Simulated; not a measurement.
ZnO: several calculations on one system

## 1. Relaxation

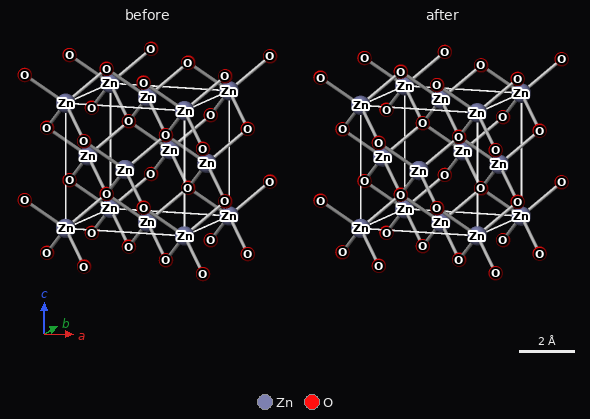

The structure of solid ZnO (set up in F-43m) before (left) and after (right) a relaxation, at one scale.

Style: ball-and-stick. Shown: the conventional cell (4 times the calculation's cell), slightly off an axis. Lengths and directions refer to the drawn axes.

These are results of an electronic-structure code, DFT PBEsol, scalar-relativistic, plane waves, PAW, not measurements. Settings: plane-wave cutoff 420 eV; k-point mesh 14 × 14 × 14; occupations gaussian; smearing width 0.02 eV; no spin polarisation; cell and atoms relaxed; force threshold 0.005 eV/Å; at most 80 steps.

Q: What changed between the two?

A: After 4 accepted moves (6 points after the start) the energy has fallen by 14.1 meV per atom. All forces vanish by symmetry, so only the cell relaxes. Pressure: −6.78 GPa at the start and −0.01 GPa at the end. At 2 points the geometry stayed and the basis and grid were re-selected for the new cell (energy shift of 2.2 meV per atom at most each time). The atoms keep their places relative to the cell (all moves are under 0.005 Å). The volume changes by −5.1 %, with a = b = c 4.629 → 4.549 Å (−1.7 %). Near-neighbour distances that change, for instance: O–Zn 2.004 → 1.970 Å. The space group stays F-43m (No. 216). The run took of the order of 29 core-seconds on a shared host.

## 2. Relaxation

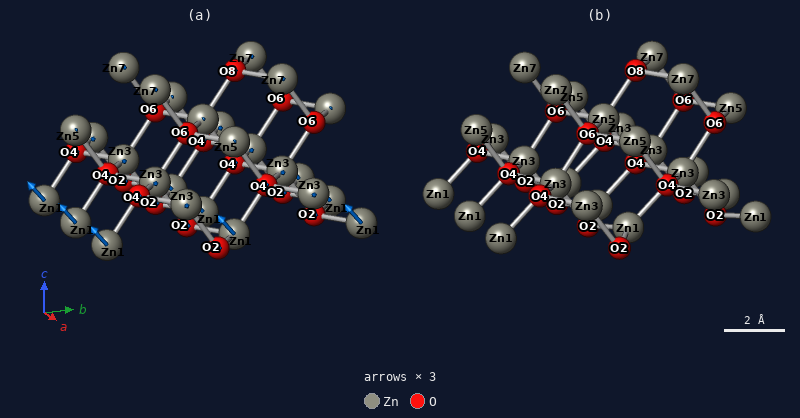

The structure of a slab of composition ZnO (cut from the F-43m phase) before (left) and after (right) a relaxation, at one scale. The blue arrows give the displacements, magnified 3 times.

A ball-and-stick model of the atoms within 5.8 Å of the atom that moves most (axes of the 2 × 2 repeat of the cell, outlined in the plane, without the vacuum), seen slightly off an axis.

Case: (1 1 0) slab, atoms relaxed. The slab is the (1 1 0) face of ZnO.

All numbers below come from DFT PBEsol, scalar-relativistic, plane waves, PAW.

Input
```yaml
crystal:
  lattice:
    - [3.2164406367, 0.0, 0.0]
    - [0.0, 4.548733971, 0.0]
    - [0.0, 0.0, 24.6493219101]
  atoms:
    - { symbol: Zn, position: [0.5, 0.5, 0.3042680049] }
    - { symbol: O, position: [0.0, 0.25, 0.3042680049] }
    - { symbol: Zn, position: [0.0, 0.0, 0.3695120033] }
    - { symbol: O, position: [0.5, 0.75, 0.3695120033] }
    - { symbol: Zn, position: [0.5, 0.5, 0.4347560016] }
    - { symbol: O, position: [0.0, 0.25, 0.4347560016] }
    - { symbol: Zn, position: [0.0, 0.0, 0.5] }
    - { symbol: O, position: [0.5, 0.75, 0.5] }
    - { symbol: Zn, position: [0.5, 0.5, 0.5652439984] }
    - { symbol: O, position: [0.0, 0.25, 0.5652439984] }
    - { symbol: Zn, position: [0.0, 0.0, 0.6304879967] }
    - { symbol: O, position: [0.5, 0.75, 0.6304879967] }
    - { symbol: Zn, position: [0.5, 0.5, 0.6957319951] }
    - { symbol: O, position: [0.0, 0.25, 0.6957319951] }
basis:
  ecutwfc: 420
kpoints:
  mp_grid: { grid: [11, 8, 1] }
hamiltonian:
  xc: pbesol
scf:
  occupations: { method: gaussian, width: 0.05 }
output:
  forces: true
  eigenvalues: true
relax:
  adjacent_minimum: "off"
  f_tol: 0.02
  max_steps: 60
efield:
  axis: 3
  dipole_correction: true
```

### What changed between the two?

The largest moves relative to the layer's centre, 0.32 Å, are those of Zn1 and Zn13. Zn1 goes at 40° to the normal (+c side). Largest moves by element: Zn 0.32 Å, O 0.05 Å. The cell stays as it was. Among the contacts that change: Zn1–O2 1.970 → 1.849 Å, Zn3–O6 1.970 → 2.006 Å, Zn1–O4 1.970 → 1.945 Å, O4–Zn5 1.970 → 1.989 Å. Among the angles between lasting bonds that change: Zn1–O2–Zn1 109.5° → 120.9°, O2–Zn1–O2 109.5° → 120.9°, Zn1–O4–Zn5 109.5° → 99.2°. After 5 geometry steps the energy has fallen by 0.688 eV per cell of the calculation. The largest force component goes from 1.7 to 0.0058 eV/Å. The run took of the order of 6 core-minutes on a shared host.

## 3. A change

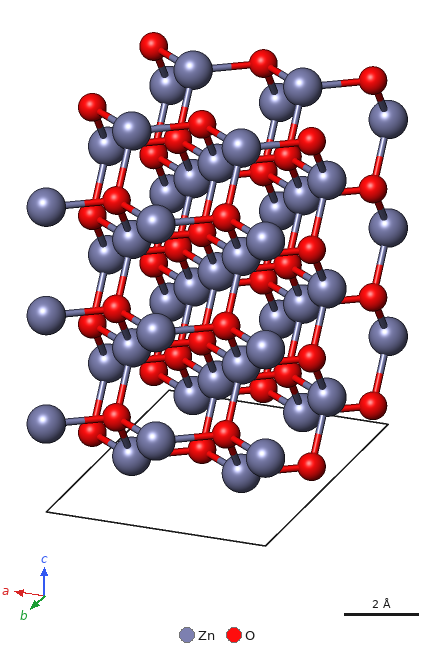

This is a (1 1 0) slab of ZnO as cut from the relaxed bulk. Style: ball-and-stick. Shown: the 2 × 2 repeat of the cell, outlined in the plane, without the vacuum, from a free direction.

These are results of DFT PBEsol, scalar-relativistic, plane waves, PAW, not measurements. Settings: plane-wave cutoff 420 eV; occupations gaussian; no spin polarisation. The k-mesh is chosen for each cell (14×14×14, 11×8×1). Smearing widths differ between the runs.

Now this is done to it. The atoms of the slab are relaxed at the bulk's in-plane cell.

Input

The input is the one shown above.

What is the effect?

The surface energy (mean of the two faces) falls from 1.42 to 1.04 J/m². The top spacing, between the ZnO and ZnO planes, goes from 1.61 to 1.47 Å (−8.8 %), the bottom one (ZnO to ZnO) from 1.61 to 1.47 Å (−8.8 %). The top plane rumples by 0.26 Å. The cell doesn't change. The largest moves relative to the layer's centre, 0.32 Å, are those of Zn1 and Zn13. Zn1 goes at 40° to the normal (+c side). Largest moves by element: Zn 0.32 Å, O 0.05 Å. Near-neighbour distances before and after: O–Zn 1.970 → 1.849 to 2.006 Å.

The changed structure in the same view:

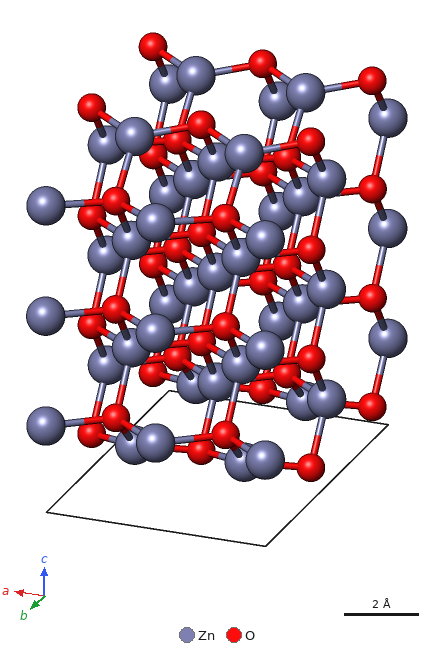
